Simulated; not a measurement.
System: BP, space group F-43m (No. 216).

Starting cell:
```xyz
2
Lattice="0.0000 2.2690 2.2690 2.2690 0.0000 2.2690 2.2690 2.2690 0.0000" Properties=species:S:1:pos:R:3 pbc="T T T"
P     3.4035    3.4035    3.4035
B     0.0000    0.0000    0.0000
```

Method: plane-wave DFT, no spin polarisation; elastic constants in Voigt order on the axes of the given cell. Level: PBEsol.

- k mesh: 7×7×7
- occupations: fixed
- potentials: built-in PAW
- wave cutoff: 420 eV
- density cutoff: 1680 eV
- program settings: xc grid level 2, xc grid task forces

Describe the result: the stiffness matrix in Voigt order.

All six eigenvalues of the matrix are positive (the least is 183 GPa), so the crystal is mechanically stable. Over all directions E runs from 309 to 399 GPa, a ratio of 1.29. E is 309 GPa along x, y and z alike, and 399 GPa along the body diagonal x + y + z. The Hill averages are K = 162 GPa and G = 160 GPa; K/G = 1.01.

Stiffness matrix C (GPa), Voigt order:
```json
{"": "xx", "xx": "336.3", "yy": "74.7", "zz": "74.7", "yz": "0.0", "xz": "0.0", "xy": "0.0"}
{"": "yy", "xx": "74.7", "yy": "336.3", "zz": "74.7", "yz": "0.0", "xz": "0.0", "xy": "0.0"}
{"": "zz", "xx": "74.7", "yy": "74.7", "zz": "336.3", "yz": "0.0", "xz": "0.0", "xy": "0.0"}
{"": "yz", "xx": "0.0", "yy": "0.0", "zz": "0.0", "yz": "183.2", "xz": "0.0", "xy": "0.0"}
{"": "xz", "xx": "0.0", "yy": "0.0", "zz": "0.0", "yz": "0.0", "xz": "183.2", "xy": "0.0"}
{"": "xy", "xx": "0.0", "yy": "0.0", "zz": "0.0", "yz": "0.0", "xz": "0.0", "xy": "183.2"}
```

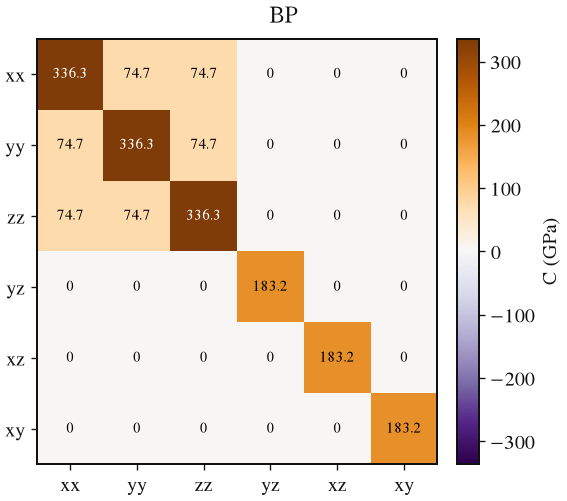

The PBEsol elastic-constant run behind this (2 atoms in its input) took 4.8 s on 2 threads of Intel Xeon at 2.7 GHz, with a peak memory of 0.33 GiB. The command was `dft run input.yaml --threads 2 --pin off --max-ram 5632MiB --backend cpu --events-out ev --progress --plain --runs-dir out`. The host was shared with other jobs. The program was a development build.
